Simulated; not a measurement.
LaSi: geometry relaxation (part 2 of 2)

Continued. System: LaSi (Cmcm, 8 atoms in the cell). Method: DFT r2SCAN, scalar-relativistic, plane waves, PAW, no spin polarisation; cutoff 500 eV, 8×8×4 k-mesh, Gaussian smearing of 0.05 eV. The structure derives from a Materials Project entry. It belongs to a series of runs on one base structure; here: volume × 1.040.

Geometry of the input (Å; fractional positions):
```
2.3349  -6.8517  0.0000
2.3349  6.8517  0.0000
0.0000  0.0000  6.7134
La 0.2758  0.7242  0.2500
La 0.7242  0.2758  0.7500
La 0.5503  0.4497  0.2500
La 0.4497  0.5503  0.7500
Si 0.0911  0.9089  0.9363
Si 0.9089  0.0911  0.0637
Si 0.9089  0.0911  0.4363
Si 0.0911  0.9089  0.5637
```

```
basis re-selected at this cell: Δ(F+E_penalty+E_count) = +4.798e-6 eV, ΔP = -0.000 GPa vs the last step (what re-selecting the basis moved, of the pressure what is left beyond the Pulay correction that the steps carried, after the strain that the cell walked since its last selection, with what the two solves' SCF thresholds leave and, on support functions, any second-order correction that the steps lacked; it is no measure of the basis error at this ecutwfc). This SCF's stress stands 2.16e-2 GPa from its target on what of the cell is left free (relax.cell.stress_tol is 1.00e-1 GPa) and its largest allowed force component is 5.12e-3 eV/Å (relax.f_tol is 1.00e-2 eV/Å): within both
SCF converged after 5 iterations
Free energy (F): -27621.373473 eV
Harris-Foulkes:  -27621.373473 eV  (|F-HF|=7.28e-12)
Internal energy: -27621.364645 eV  (E = F + TS)
E sigma→0 (E₀):  -27621.369059 eV
Entropy (-TS):   -0.008828 eV (-1.103 meV/atom)
Fermi energy:    10.259536 eV
--- Per-component energies (eV) ---
  E_band       = -168.109071
  E_kinetic    = 924.647164
  E_local      = -1425.161417  (includes V_loc(G=0)·N_el)
  E_nonlocal   = 471.697177
  E_hartree    = 459.106375
  E_xc         = -733.897893
  E_vxc        = -838.622430  (∫ρ·V_xc dr)
  E_paw        = -23826.255495  (= ΣΔE_a)
  E_vpaw       = -258.738853  (= ΣTr[D̂ρ^β])
  E_aug_tail   = 0.000019  (compensation charges beyond the density's cutoff)
  E_vtau       = 39.856518  (kinetic-family band-sum trace: ∫τ·v_τ [+ j·A + Jᵃ·Aᵃ] dr)
  E_ewald      = -3491.468892
  E_core_change = -0.031682  (= ΣΔE_core)
  E_smearing   = -0.008828  (= −TS)
  E_closure    = 0.000000  (closes the sum)
  Σ components = -27621.373473   (vs F -27621.373473, Δ=0.00e0)
--- Forces (eV/Å), atoms counted from 1 ---
  atom   1  La    -0.00000000     0.00359887    -0.00000000
  atom   2  La     0.00000000    -0.00359887     0.00000000
  atom   3  La     0.00000000    -0.00036363     0.00000000
  atom   4  La    -0.00000000     0.00036363    -0.00000000
  atom   5  Si    -0.00000000    -0.00511727    -0.00505827
  atom   6  Si     0.00000000     0.00511727     0.00505827
  atom   7  Si     0.00000000     0.00511727    -0.00505827
  atom   8  Si    -0.00000000    -0.00511727     0.00505827
  max |Σ_I F_I| component: 3.47e-18 eV/Å
--- Stress (GPa, compression-positive) ---
       -2.453513       0.000000      -0.000000
        0.000000      -2.414006      -0.000000
       -0.000000      -0.000000      -2.439315
  P = ⅓ Tr σ = -2.4356 GPa (-24.356 kbar)
--- Band table (eV; the first three rows and the last of 63) ---
  k-point 0: bands = ["-23.6929", "-23.6338", "-23.5437", "-23.4551", "-7.4865", "-7.4200", "-7.2669", "-7.0356", "-7.0192", "-6.9191", "-6.8403", "-6.7363", "-6.7228", "-6.6305", "-6.5404", "-6.4597", "0.1434", "2.2656", "3.2246", "4.8449", "6.0719", "6.2689", "7.9517", "8.0131", "8.1136", "8.4867", "8.8977", "9.2956", "9.4550", "10.1416", "10.4095", "10.8524", "11.1456", "11.3928", "11.6685", "11.6716", "11.8509", "11.8666"]
  k-point 1: bands = ["-23.6833", "-23.6415", "-23.5320", "-23.4693", "-7.4959", "-7.3326", "-7.2940", "-6.9963", "-6.9548", "-6.9075", "-6.8505", "-6.7842", "-6.7494", "-6.6622", "-6.5421", "-6.5271", "0.3794", "1.7923", "3.4206", "4.3842", "6.6227", "6.8585", "7.7383", "7.9398", "8.2011", "8.3971", "9.0468", "9.3906", "9.6439", "9.9616", "10.5389", "10.5868", "10.9010", "11.3416", "11.3808", "11.4577", "11.5773", "12.0480"]
  k-point 2: bands = ["-23.6614", "-23.6614", "-23.5019", "-23.5019", "-7.4442", "-7.4442", "-7.0103", "-7.0103", "-6.9420", "-6.9420", "-6.8110", "-6.8110", "-6.8065", "-6.8065", "-6.5437", "-6.5437", "1.0009", "1.0009", "3.8101", "3.8101", "7.5300", "7.5300", "7.7171", "7.7171", "7.9831", "7.9831", "9.3223", "9.3223", "9.7215", "9.7215", "10.5768", "10.5768", "10.9988", "10.9988", "11.4195", "11.4195", "11.7576", "11.7576"]
  k-point 62: bands = ["-23.6511", "-23.6511", "-23.5127", "-23.5127", "-7.2337", "-7.2337", "-7.0453", "-7.0453", "-6.9947", "-6.9947", "-6.8667", "-6.8667", "-6.7548", "-6.7548", "-6.6908", "-6.6908", "1.1097", "1.1097", "3.6447", "3.6447", "7.6057", "7.6057", "7.7376", "7.7376", "8.0820", "8.0820", "9.4591", "9.4591", "9.6068", "9.6068", "9.7127", "9.7127", "11.1953", "11.1953", "11.9377", "11.9377", "12.0839", "12.0839"]
--- Relaxed structure (3 steps of the walk, 3 accepted, 1 SCFs on fresh bases) ---
  F+E_penalty+E_count = -27621.37347294 eV   max|allowed force component| = 5.117e-3 eV/Å   (the final SCF, on the basis selected at the relaxed cell)
  cell:  # Å, volume = 214.7988 Å³
    - [2.332411322172584, -6.87251163739043, 3.942329953565141e-19]
    - [2.332411322172584, 6.87251163739043, 3.942329953565095e-19]
    - [1.1335172157269589e-18, -2.2668698859433283e-33, 6.7000993506583315]
  atoms:
    - { symbol: La, position: [0.27625445428610973, 0.7237455457138903, 0.25] }
    - { symbol: La, position: [0.7237455457138903, 0.27625445428610973, 0.75] }
    - { symbol: La, position: [0.5496491548333393, 0.45035084516666063, 0.25] }
    - { symbol: La, position: [0.45035084516666063, 0.5496491548333393, 0.75] }
    - { symbol: Si, position: [0.09104336584425687, 0.9089566341557431, 0.9359857800326086] }
    - { symbol: Si, position: [0.9089566341557431, 0.09104336584425687, 0.06401421996739136] }
    - { symbol: Si, position: [0.9089566341557431, 0.09104336584425687, 0.4359857800326086] }
    - { symbol: Si, position: [0.09104336584425687, 0.9089566341557431, 0.5640142199673914] }
```

## Trajectory as extended XYZ (Å, eV, eV/Å), 4 frames, from step=1 to step=4
```
8
Lattice="2.3349 -6.8517 0.0000 2.3349 6.8517 0.0000 0.0000 0.0000 6.7134" Properties=species:S:1:pos:R:3:forces:R:3 step=1 energy=-27621.37201 pressure_GPa=-2.54
La    2.3349    3.0721    1.6783    0.0000  -0.0438   0.0000
La    2.3349   -3.0721    5.0350    0.0000   0.0438   0.0000
La    2.3349   -0.6889    1.6783    0.0000   0.0482   0.0000
La    2.3349    0.6889    5.0350    0.0000  -0.0482   0.0000
Si    2.3349    5.6034    6.2856    0.0000   0.0040  -0.0294
Si    2.3349   -5.6034    0.4277    0.0000  -0.0040   0.0294
Si    2.3349   -5.6034    2.9290    0.0000  -0.0040  -0.0294
Si    2.3349    5.6034    3.7844    0.0000   0.0040   0.0294
8
Lattice="2.3315 -6.8744 0.0000 2.3315 6.8744 0.0000 0.0000 0.0000 6.7008" Properties=species:S:1:pos:R:3:forces:R:3 step=2 energy=-27621.37284 pressure_GPa=-2.41
La    2.3315    3.0742    1.6752    0.0000   0.0192   0.0000
La    2.3315   -3.0742    5.0256    0.0000  -0.0192   0.0000
La    2.3315   -0.6751    1.6752    0.0000  -0.0478   0.0000
La    2.3315    0.6751    5.0256    0.0000   0.0478   0.0000
Si    2.3315    5.6241    6.2747    0.0000  -0.0155  -0.0253
Si    2.3315   -5.6241    0.4261    0.0000   0.0155   0.0253
Si    2.3315   -5.6241    2.9243    0.0000   0.0155  -0.0253
Si    2.3315    5.6241    3.7765    0.0000  -0.0155   0.0253
8
Lattice="2.3324 -6.8725 0.0000 2.3324 6.8725 0.0000 0.0000 0.0000 6.7001" Properties=species:S:1:pos:R:3:forces:R:3 step=3 energy=-27621.37348 pressure_GPa=-2.44
La    2.3324    3.0754    1.6750    0.0000   0.0037   0.0000
La    2.3324   -3.0754    5.0251    0.0000  -0.0037   0.0000
La    2.3324   -0.6824    1.6750    0.0000  -0.0005   0.0000
La    2.3324    0.6824    5.0251    0.0000   0.0005   0.0000
Si    2.3324    5.6211    6.2712    0.0000  -0.0052  -0.0051
Si    2.3324   -5.6211    0.4289    0.0000   0.0052   0.0051
Si    2.3324   -5.6211    2.9211    0.0000   0.0052  -0.0051
Si    2.3324    5.6211    3.7790    0.0000  -0.0052   0.0051
8
Lattice="2.3324 -6.8725 0.0000 2.3324 6.8725 0.0000 0.0000 0.0000 6.7001" Properties=species:S:1:pos:R:3:forces:R:3 step=4 energy=-27621.37347 pressure_GPa=-2.44
La    2.3324    3.0754    1.6750    0.0000   0.0036   0.0000
La    2.3324   -3.0754    5.0251    0.0000  -0.0036   0.0000
La    2.3324   -0.6824    1.6750    0.0000  -0.0004   0.0000
La    2.3324    0.6824    5.0251    0.0000   0.0004   0.0000
Si    2.3324    5.6211    6.2712    0.0000  -0.0051  -0.0051
Si    2.3324   -5.6211    0.4289    0.0000   0.0051   0.0051
Si    2.3324   -5.6211    2.9211    0.0000   0.0051  -0.0051
Si    2.3324    5.6211    3.7790    0.0000  -0.0051   0.0051
```

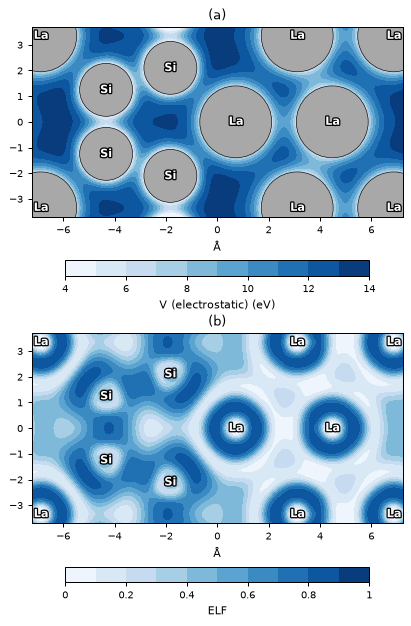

**Figure 1.** (a) electrostatic potential energy of an electron; (b) ELF on the (100) plane of the conventional cell. Grey discs, where drawn, cover atomic cores. Atoms in the plane: La and Si. Si–Si (2.49 Å): the ELF peaks at about 0.80 between the atoms (a shared electron pair). La–Si (3.30 Å): the ELF peaks at about 0.85 in the valence shell of Si, 1.0 Å from its nucleus, and drops to about 0.15 between the two atoms (a polar contact without a shared pair, in a metal). The strong features right at La lie inside the PAW spheres (semicore, d or f shells) and say nothing about bonding. Outside the cores the potential energy rises away from the atoms and is highest about 2.0 Å from the nearest atoms; outside the discs it spans about 9 eV, and its zero is arbitrary. The plotted fields are those of the smooth pseudo-waves, so they aren't physical inside the PAW spheres.

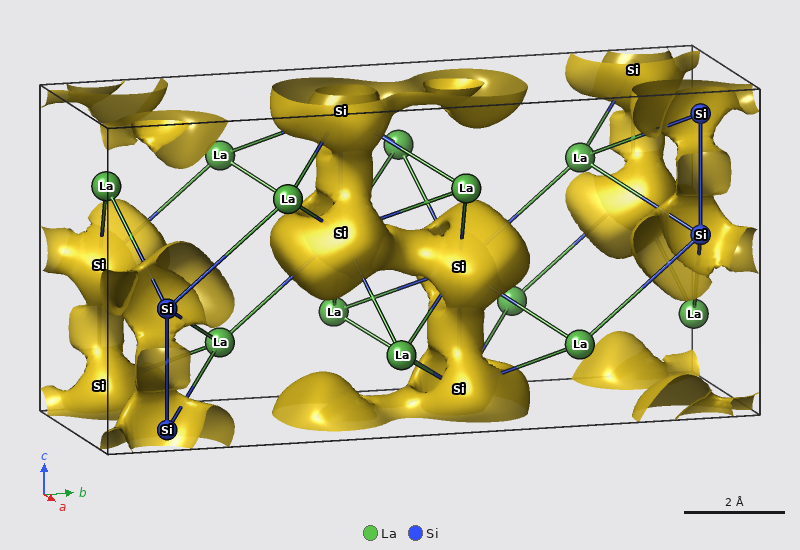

**Figure 2.** Isosurface of the ELF at 0.7 (yellow), seen slightly off an axis. Core shells and regions of very low density are left out. Sticks mark near contacts. The outline is the cell set on symmetry axes. Values along some short contacts: Si–Si (2.49 Å): the ELF peaks at about 0.80 between the atoms, which marks localised, shared-pair bonding. La–Si (3.19 Å): the ELF peaks at about 0.80 in the valence shell of Si, 1.0 Å from its nucleus, and drops to about 0.15 between the two atoms (no shared pair; the contact is polar).

Time and hardware: the r2SCAN fixed-volume relaxation behind this (8 atoms in its input) took 27 s on 4 threads of AMD EPYC 9R45 (Zen 5), with a peak memory of 1.6 GiB. Command: `dft run input.yaml --threads 4 --pin off --max-ram 8192MiB --backend cpu --events-out ev --progress --plain --runs-dir out`. The host was shared, so the time is rough. The program was a development build.
